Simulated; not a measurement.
Ta$_{2}$O$_{5}$

```xyz
14
Lattice="8.2427 0.0000 0.6059 0.0000 6.8548 0.0000 -3.5892 0.0000 3.8782" Properties=species:S:1:pos:R:3 pbc="T T T"
Ta   -0.8488    3.4274    3.5926
Ta    3.2726    0.0000    3.8956
Ta    1.3809    0.0000    0.5885
Ta    5.5023    3.4274    0.8915
O    -1.5286    1.7137    4.0297
O     2.5928    5.1411    4.3326
O    -0.3499    6.8547    1.2168
O     3.7714    3.4273    1.5197
O     0.8821    3.4273    2.9644
O     5.0034    6.8547    3.2673
O     2.0607    5.1411    0.1515
O     6.1821    1.7137    0.4544
O    -1.7946    3.4275    1.9391
O     2.3267    0.0001    2.2420
```

Space group C2/m; a structure from a database of computed crystals, not necessarily the ambient phase.

Level of theory: Kohn-Sham DFT of a periodic cell, PBEsol with D3(BJ), built-in PAW.

Predict the valence pseudo-density and electron localisation function between the atoms.

Ta–O (1.84 Å): ρ is about 1.4 e/Å³ halfway; the ELF peaks at about 0.80 in the valence shell of O, 0.6 Å from its nucleus, and drops to about 0.30 between the two atoms.
Ta–Ta (3.00 Å): ρ is about 0.33 e/Å³ halfway; the ELF is about 0.15 at the midpoint: no localised pair shows between them.
Ta–O (1.90 Å): ρ at the midpoint is about 1.1 e/Å³; the ELF peaks at about 0.80 in the valence shell of O, 0.5 Å from its nucleus, and drops to about 0.25 between the two atoms (no shared electron pair shows on this line).
Ta–O (2.08 Å): the density is about 0.71 e/Å³ at the midpoint; the ELF peaks at about 0.80 in the valence shell of O, 0.6 Å from its nucleus, and drops to about 0.20 between the two atoms; no shared electron pair shows on this line.

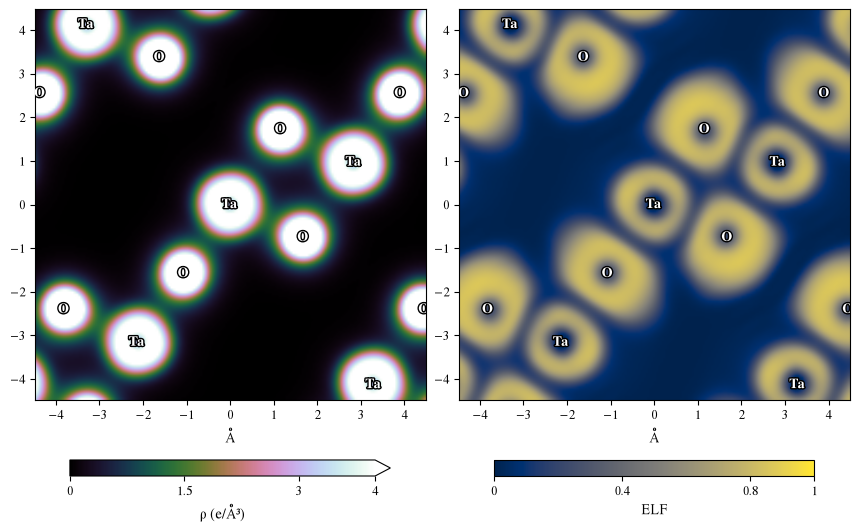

Computed valence pseudo-density and electron localisation function on the (010) plane of the conventional cell, in this order. 

Cost: the PBEsol+D3(BJ) cell relaxation behind this (7 atoms in its input) took 2.1 min of wall time on 4 threads of Arm Neoverse V2, with a peak memory of 0.6 GiB. The command was `dft run input.yaml --threads 4 --pin off --max-ram 11264MiB --backend cpu --events-out ev --progress --plain --runs-dir out`. The host was shared with other jobs. The program was a development build.
